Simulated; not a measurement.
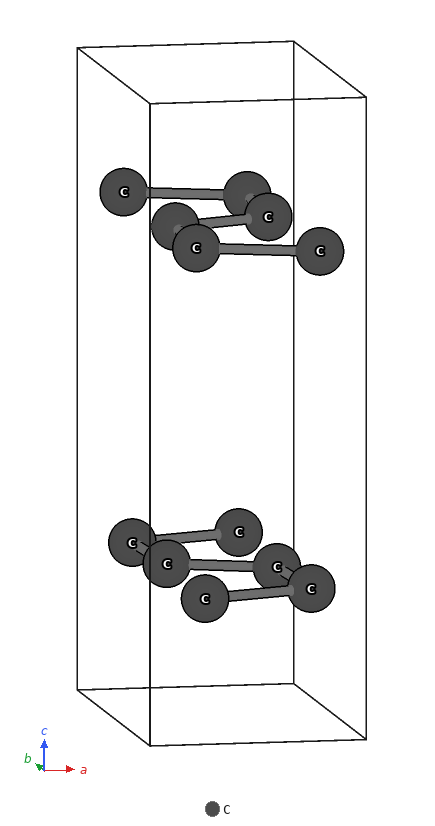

The image is a ball-and-stick drawing of a crystal, viewed slightly off an axis. The conventional unit cell is drawn as a box.

How many atoms belong to the cell?

8 (carbon), counting shared atoms by their share.

To which lattice type does it belong?

Base-centred orthorhombic.

Space group?

C222 (No. 21), with C on 8l.

In how many dimensions do the bonds extend?

The contacts within bonding distance build C layers parallel to (001).

The structure was taken from a structure listed in the Materials Project. The cell was then strained or its atoms displaced on purpose. It was the input of a calculation with the program.

At this level of theory the cell isn't at rest (stretched, at -6 GPa and force components up to 6.7 eV/Å), so its distances can differ from those at equilibrium, the more so the softer the solid.

Run time: the PBEsol single point behind this (4 atoms in its input) needed 35 s of wall time on one thread (processor not recorded). The program was a development build.
